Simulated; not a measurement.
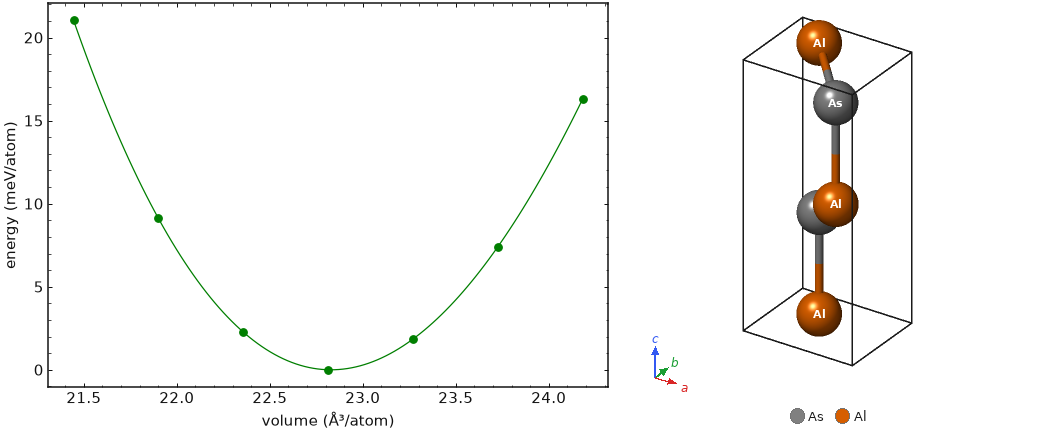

The figure shows the energy against volume for AlAs, space group P6_3mc (No. 186). The conventional cell is drawn beside the plot.

Starting cell:
```cif
data_structure
_symmetry_space_group_name_H-M 'P 1'
_symmetry_Int_Tables_number 1
_cell_length_a 4.0024
_cell_length_b 4.0024
_cell_length_c 6.5778
_cell_angle_alpha 90.000
_cell_angle_beta 90.000
_cell_angle_gamma 120.000
_cell_volume 91.25
loop_
_atom_site_label
_atom_site_type_symbol
_atom_site_fract_x
_atom_site_fract_y
_atom_site_fract_z
_atom_site_occupancy
As1 As 0.66667 0.33333 0.87532 1
As2 As 0.33333 0.66667 0.37532 1
Al1 Al 0.66667 0.33333 0.50068 1
Al2 Al 0.33333 0.66667 0.00068 1
```

How it was computed, with an electronic-structure code: all-electron LAPW DFT, no spin polarisation; energies at scaled volumes of the given cell, shape and fractions fixed, counted from the fit's minimum, third-order Birch-Murnaghan fit. Level: PBEsol.

```
         setting                                   value
          k mesh                                   8×8×4
     occupations                             Fermi–Dirac
  smearing width                                 0.05 eV
      potentials  all electron LAPW, scalar relativistic
program settings               basis error eV/atom 0.002
```

This calculation gives: equilibrium volume 22.83 Å³/atom and bulk modulus 72.0 GPa.

Now As is replaced by N on all its sites, which gives AlN in the same structure. The second calculation uses k mesh 10×10×6. Predict the effect.

The equilibrium volume falls from 22.83 to 10.46 Å³/atom (−54 %) and the bulk modulus rises from 72.0 to 201.0 GPa (+179 %).

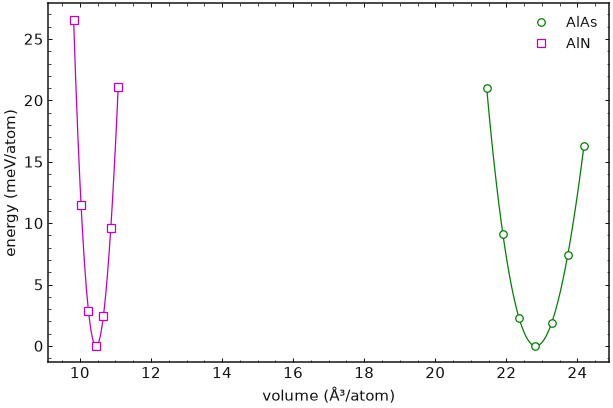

The two results together.

For both, limits of the calculation: shape and atomic fractions are frozen while scaling, which makes layered, chain and framework solids too stiff.

V0 and the bulk modulus come from third-order Birch–Murnaghan fits.

Time and hardware: of two timed runs behind this (PBEsol equation of state; inputs of 4 atoms), the shorter took 2.4 min of wall time and the longer 4.4 min, on 2 threads of AMD EPYC 7R43 (Zen 3) or Intel Xeon at 2.5 GHz (Skylake/Cascade Lake). The hosts were shared with other jobs. The program was a development build.
